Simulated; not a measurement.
ZrPOs. A set of calculations on one system.

Space group P-62m; the calculation finds a residual pressure of about 5 GPa at this fixed cell. The cell comes from a database of computed structures, not from a measurement.

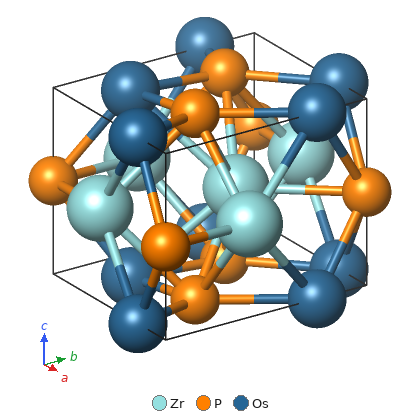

The conventional cell.

Input

```
crystal:
  lattice:
    - [6.3958429657, 0.0, 0.0]
    - [-3.1979214828, 5.5389624869, 0.0]
    - [0.0, 0.0, 3.85040674]
  atoms:
    - { symbol: Zr, position: [0.0, 0.4167516, 0.5] }
    - { symbol: Zr, position: [0.5832484, 0.5832484, 0.5] }
    - { symbol: Zr, position: [0.4167516, 0.0, 0.5] }
    - { symbol: P, position: [0.33333333, 0.66666667, 0.0] }
    - { symbol: P, position: [0.66666667, 0.33333333, 0.0] }
    - { symbol: P, position: [0.0, 0.0, 0.5] }
    - { symbol: Os, position: [0.0, 0.75354221, 0.0] }
    - { symbol: Os, position: [0.24645779, 0.24645779, 0.0] }
    - { symbol: Os, position: [0.75354221, 0.0, 0.0] }
basis:
  ecutwfc: 420
  fft_grid_basis: typed
kpoints:
  mp_grid: { grid: [6, 6, 10] }
hamiltonian:
  xc: pbe
  pseudopotentials: { kind: paw }
scf:
  occupations: { method: gaussian, width: 0.05 }
output:
  forces: true
  stress: true
  eigenvalues: true
  bader: true
  write_density: true
  volumetric_format: npy
  elf: true
```

Command:

```sh
dft run input.yaml --threads 2 --pin off --max-ram 4096MiB --backend cpu --events-out ev --progress --plain --runs-dir out
```

The picture shows the conventional cell (a = 6.40 Å, b = 6.40 Å, c = 3.85 Å, α = 90.00°, β = 90.00°, γ = 120.00°).

All numbers below come from DFT PBE, scalar-relativistic, plane waves, PAW.

Core electrons are frozen (PAW), so the maps are meaningful between the atoms, not at the nuclei.

### 1. Bonding charge

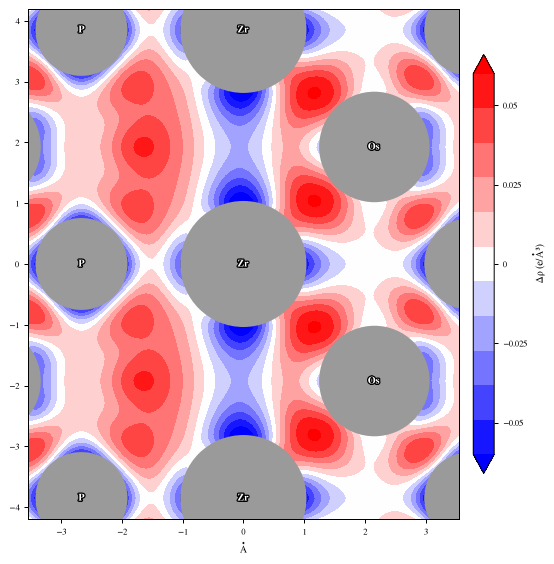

Density of the crystal less the sum of free-atom densities: a map on the (010) plane of the conventional cell, with grey discs over the atomic cores. Cores are masked to 1.0 Å (Zr), 0.8 Å (P) and 0.9 Å (Os).

> Describe the bonding charge.

Os–P (2.46 Å): Δρ is +0.04 e/Å³ at the midpoint. P–Zr (2.67 Å): Δρ is about zero at the midpoint, so little or no bond charge builds up halfway. Os–Os (2.73 Å): Δρ is +0.05 e/Å³ at the midpoint (this contact isn't in the plane drawn). Os–Zr (2.89 Å): Δρ is +0.06 e/Å³ at the midpoint. Over the whole cell, outside the masked cores, the largest gain, 0.07 e/Å³, lies 1.0 Å from a phosphorus nucleus and 1.5 Å from an osmium one, and the largest loss lies at the edge of the masked core of Os. In all about 0.19 e an atom is rearranged against the free atoms. Bader charges: Zr +1.57, P −1.13 to −0.58 and Os −0.62 e.

### 2. States by energy

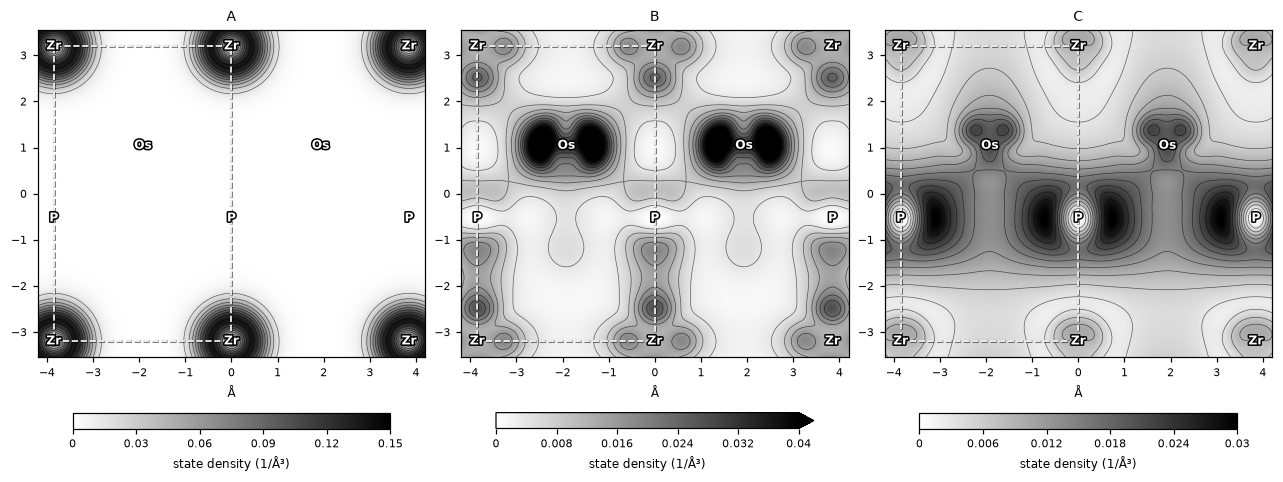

ZrPOs: densities of the states in three energy windows, on the (11̄0) plane of the conventional cell.

> Match the panels to the energy ranges (zero at the Fermi level): −27.3 to −26.7 eV, −8.4 to −5.6 eV and −0.25 to +0.25 eV.

Panel A: −27.3 to −26.7 eV, a separate group of bands (semicore or deep states), mainly Zr 4p (over 95 %).
Panel B: −0.25 to +0.25 eV, the states at the Fermi level, mainly Zr 4d (45 %), Os 5d (40 %) and P 3p (10 %).
Panel C: −8.4 to −5.6 eV, the lower third of the occupied valence band, mainly P 3p (45 %), Os 5d (25 %) and Zr 4d (10 %).
The characters are Löwdin shares on a minimal set of atomic orbitals.

### 3. Moving an atom

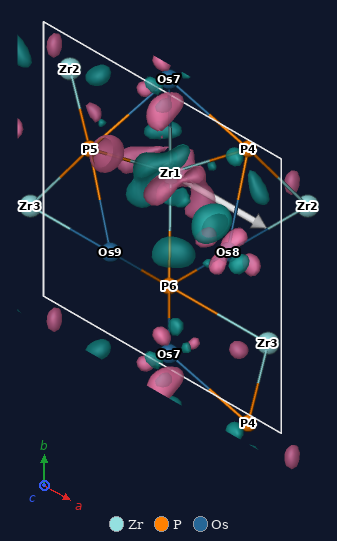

*Zr1 was moved by 0.05 Å along [1 0 0] in the axes of the cell drawn (arrow, not to scale). Change of the density less the rigid motion of the neutral atom's own density: teal surfaces at +0.003 and pink ones at −0.003 e/Å³, in the cell of the calculation (origin moved) seen along the c axis.*

> Describe the electronic response.

About 0.06 e is rearranged in the cell. Outside the cores the largest gain, 0.005 e/Å³, lies 0.9 Å from a phosphorus nucleus, and the largest loss lies at the edge of the masked core of Zr.

> What restoring force does the calculation give for this move?

The force on it changes by 0.54 eV/Å along the move, against it: a stiffness of about 11 eV/Å² for this sublattice shift.

### 4. Change of volume

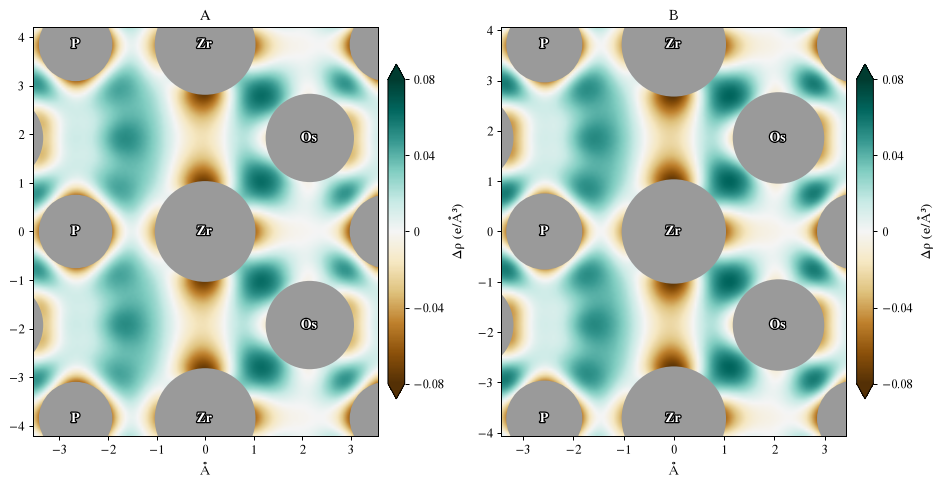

ZrPOs: deformation density on the (010) plane of the conventional cell at two volumes, with the same fractional coordinates and one colour scale. Grey discs cover the cores. Panel B has 90 % of the volume of panel A.

> How do bonds, bonding charge and pressure respond to this change of volume?

From A to B, Os–P goes from 2.46 to 2.37 Å, and Δρ at its midpoint from +0.039 to +0.044 e/Å³.
- From A to B, P–Zr goes from 2.67 to 2.57 Å, and Δρ at its midpoint from about zero to −0.008 e/Å³.
- The pressure is 5 GPa in A and 39 GPa in B.
- Bader charges in A: Zr +1.57, P −1.13 to −0.58 and Os −0.62 e; in B: Zr +1.52, P −1.08 to −0.53 and Os −0.62 e.
- The rearranged charge is 0.19 e an atom in A and 0.18 e in B.
- The scaled cell isn't relaxed: forces reach 0.4 eV/Å.

### 5. Putting it together

Charge passes from Zr (Pauling electronegativity 1.33, the largest loss an atom) to P (2.19, the largest gain), the direction that the scale predicts; the Bader charges fall short of whole formal charges, as they usually do. The two pressures give a mean stiffness −ΔP/Δln V of about 321 GPa over this range, with the atoms held at their fractional positions.

Run times: 100 s (base cell), 43 s (state densities), 2.6 min (moved atom) and 110 s (scaled cell), on 2 threads of Arm Neoverse N1 (shared host).
